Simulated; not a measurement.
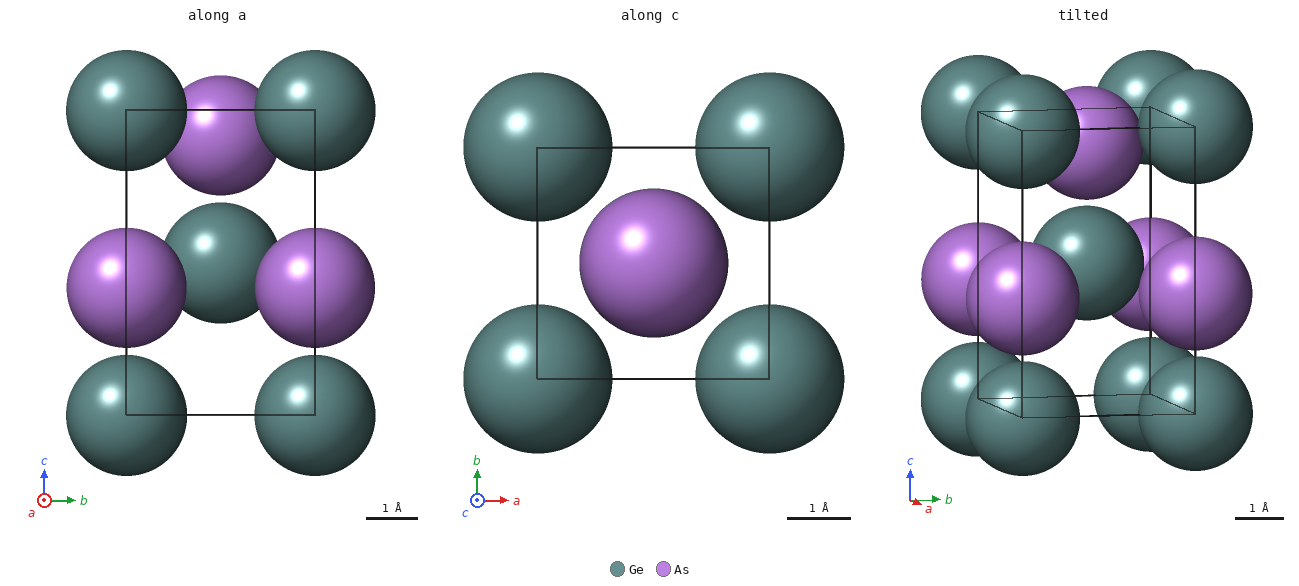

Drawn in the space-filling manner and seen along the a axis, along the c axis and slightly off an axis. The conventional unit cell is outlined; an atom on or near a face, edge or corner is repeated at each equivalent position. Cell: a = 3.733 Å, b = 3.733 Å, c = 6.039 Å, α = 90.00°, β = 90.00°, γ = 90.00°.

The structure is one of GeAs. The symmetry is that of I4mm (No. 107), on a body-centred tetragonal lattice. Counting shared atoms by their share gives 2 Ge, 2 As, or 4 atoms. About every Ge there are five As in a distorted square pyramidal arrangement at about 2.5 to 2.7 Å. Each As atom has five Ge in a distorted square pyramidal arrangement at about 2.5 to 2.7 Å around it.

The cell started as a structure as deposited in the Crystallography Open Database. Earlier steps of the study may have refined or changed the cell and positions. It was run through an electronic-structure code as a DFT input.

Run time: the PBE single point behind this (32 atoms in its input) took 27 s (wall time) on 4 threads of Arm Neoverse V1, with a peak memory of 2.9 GiB. The host was shared, and the program was a development build.
